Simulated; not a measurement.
## Electronic structure of InAs in real space

Input

```
crystal:
  lattice:
    - [4.3113997005, 0.0, 0.0]
    - [-2.1556998503, 3.7337816665, 0.0]
    - [0.0, 0.0, 7.08878558]
  atoms:
    - { symbol: In, position: [0.66666667, 0.33333333, 0.50058814] }
    - { symbol: In, position: [0.33333333, 0.66666667, 0.00058814] }
    - { symbol: As, position: [0.66666667, 0.33333333, 0.87491186] }
    - { symbol: As, position: [0.33333333, 0.66666667, 0.37491186] }
basis:
  ecutwfc: 420
kpoints:
  mp_grid: { grid: [12, 12, 6] }
hamiltonian:
  xc: pbe
scf:
  occupations: { method: gaussian, width: 0.1 }
output:
  forces: true
  stress: true
  eigenvalues: true
  write_density: true
  write_potential: true
  elf: true
  volumetric_format: npy
relax:
  adjacent_minimum: "off"
  f_tol: 0.005
  max_steps: 80
  cell: { stress_tol: 0.05 }
```

Launched as:

```sh
dft run input.yaml --threads 1 --pin off --max-ram 2560MiB --backend cpu --events-out ev --progress --plain --runs-dir out
```

Below, planes, directions and counts refer to the conventional cell (a = 4.37 Å, b = 4.37 Å, c = 7.17 Å, α = 90.00°, β = 90.00°, γ = 120.00°).

The fields are those of the run's last geometry, not of the input's.

Space group P6₃mc; a structure from a database of computed crystals, not necessarily the ambient phase.

Level of theory: DFT PBE, scalar-relativistic, plane waves, PAW.

In a PAW calculation such maps are meaningful between the atoms, not at the nuclei.

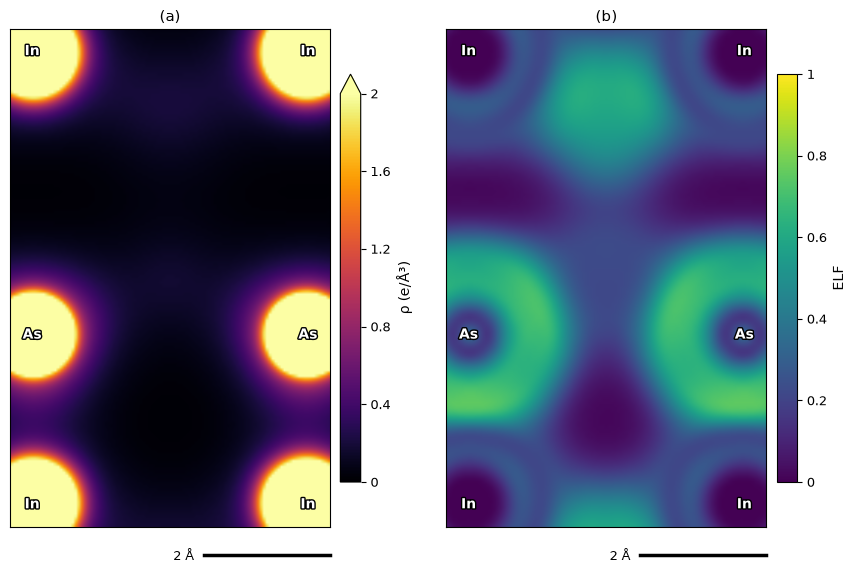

Figure 1. (a) valence pseudo-density; (b) electron localisation function on the (100) plane of the conventional cell.

### Read the bonding off the picture.

The section cuts through In and As sites.
In–As (2.69 Å): ρ is about 0.38 e/Å³ halfway; the ELF peaks at about 0.75 between the atoms.
Between the atoms the lowest density in this plane is 0.02 e/Å³.

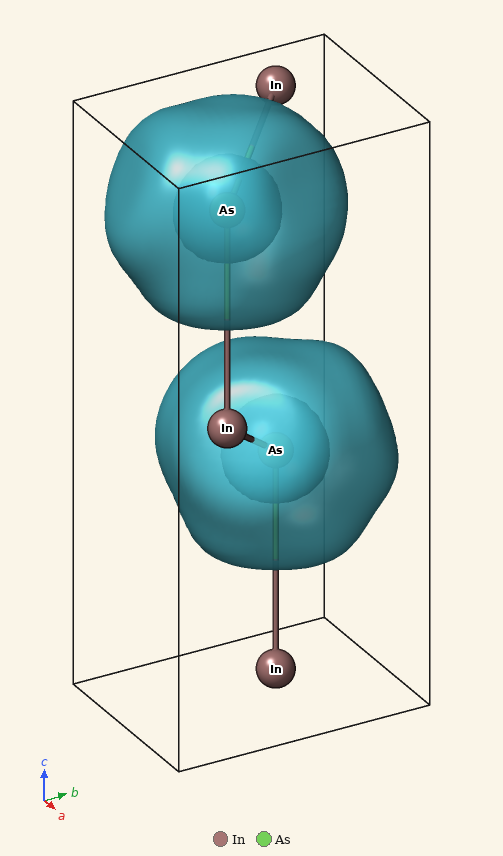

Figure 2. Isosurface of the ELF at 0.55 (cyan), seen slightly off an axis. Only the valence region is drawn (cores and ρ < 0.01 e/Å³ removed). Sticks mark near contacts.

### Identify the bonds, lone pairs and shells in this picture.

The surface consists of two regions on As in which the atom's valence shell and bonds are merged, counted in one cell of 4 atoms. Any copies at cell faces, edges or corners count once.


In–As (2.68 Å): the ELF peaks at about 0.75 between the atoms.

### Does the calculation make it a metal, or give it a gap?

It has no gap at the Fermi level at this level of theory.

A run of the PBE cell relaxation behind this (4 atoms in its input) took 85 s on one thread of Intel Xeon Platinum 8488C (Sapphire Rapids). The host was shared, so the time is rough. The program was a development build.
